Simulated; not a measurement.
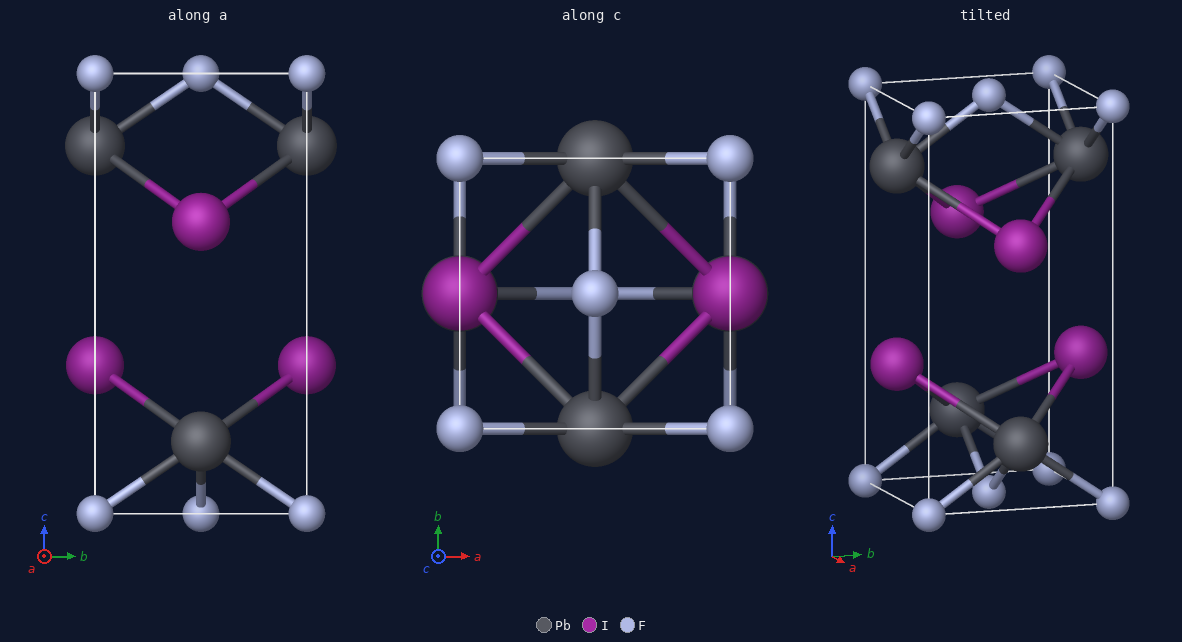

Ball-and-stick drawing of the structure, looking along the a axis, along the c axis and slightly off an axis. Atoms at the boundary of the conventional unit cell (the box) are drawn once for each face, edge or corner they touch. Cell: a = 4.237 Å, b = 4.237 Å, c = 8.800 Å, α = 90.00°, β = 90.00°, γ = 90.00°.

- The compound is PbIF.
- It belongs to space group P4/nmm (No. 129) and has a primitive tetragonal lattice.
- Prototype: PbFCl type.
- One cell contains 2 Pb, 2 I, 2 F, 6 atoms in all.
- About every Pb there are four I and four F (about 3.4 Å to I, 2.6 Å to F). Each I atom has four Pb at about 3.4 Å around it. F sits among four Pb in a tetrahedral arrangement at about 2.6 Å.
- The contacts within bonding distance build PbIF layers parallel to (001).

Starting structure: a measured structure from the Crystallography Open Database. Earlier steps of the study may have refined or changed the cell and positions. It was the input of a calculation with the program.

Timing: the PBE+D3(BJ) single point behind this (18 atoms in its input) took 6.5 s of wall time on 4 threads of Intel Xeon Platinum 8259CL (Skylake/Cascade Lake), with a peak memory of 1.5 GiB. The host was shared with other jobs. The program was a development build.
